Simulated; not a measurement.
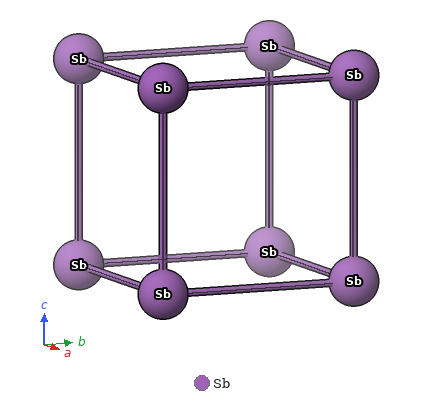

Shown here is a ball-and-stick view of the crystal, taken slightly off an axis. The edges of the conventional unit cell are marked.

The box has a = 3.109 Å, b = 3.109 Å, c = 3.109 Å, α = 90.00°, β = 90.00°, γ = 90.00°.

Counted as bonded: Sb–Sb up to 3.39 Å (cut-off distances).

The composition is Sb.

> What is the Hermann-Mauguin symbol of the space group?

Pm-3m (No. 221), with Sb on 1a.

> To which structure type does it belong?

Simple cubic (α-Po type).

> Is the bonded network molecular, chain-like, layered or three-dimensional?

The bonds build a three-dimensional framework.

The structure was taken from a structure listed in the Materials Project, with elements exchanged, so it need not be a known form of the compound. The cell was then strained or its atoms displaced on purpose. The program was used for an electronic-structure calculation on it.

Cost: the PBEsol single point behind this took 2.2 s (wall time) on one thread (processor not recorded). The program was a development build.
